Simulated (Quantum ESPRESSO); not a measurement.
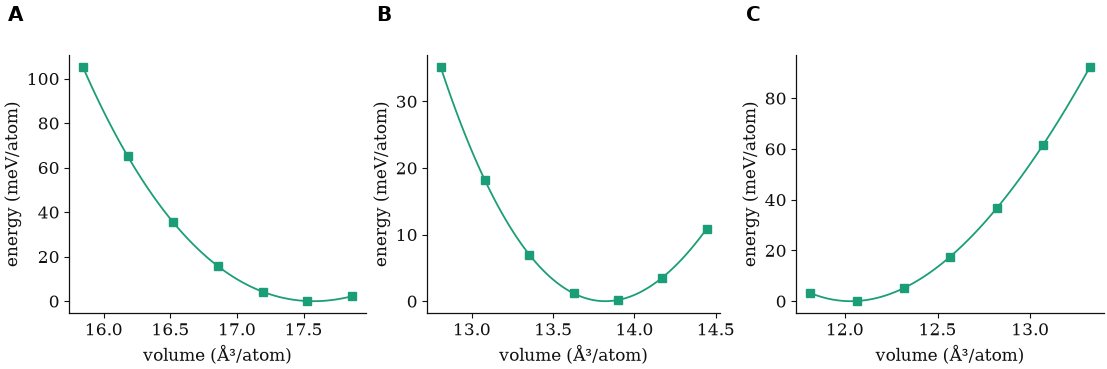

Each panel shows the energy against volume for one of these solids: Au, Fm-3m (No. 225); BAs, F-43m (No. 216); HfC, Fm-3m (No. 225).

Calculation (Quantum ESPRESSO 7.5): plane-wave DFT, no spin polarisation; energies at scaled volumes of the given cell, shape and fractions fixed, counted from the fit's minimum, third-order Birch-Murnaghan fit. Level: r2SCAN.

Match the panels to the solids.

Answer. A is Au (energy from 0 meV/atom to 105 meV/atom, V0 17.57 Å³/atom, B0 156 GPa); B is BAs (energy from 0.18 meV/atom to 35.15 meV/atom, V0 13.82 Å³/atom, B0 134 GPa); C is HfC (energy from 0.07 meV/atom to 92.27 meV/atom, V0 12.03 Å³/atom, B0 253 GPa).

For Au, limits of the calculation: coarse k mesh; potentials made for another functional; spin-orbit coupling left out, heavy elements.

For BAs, limits of the calculation: potentials made for another functional.

For HfC, limits of the calculation: potentials made for another functional.

Cost: 3 timed runs behind this (r2SCAN equation of state) needed 1.9 to 46 min of wall time each, on 2 to 4 MPI ranks of various AMD EPYC and Arm Neoverse processors. Launch command of the longest: `OMP_NUM_THREADS=1 mpirun -n 2 pw.x -nk 2 -in pw.in > pw.out`. The hosts were shared, so the times are rough.
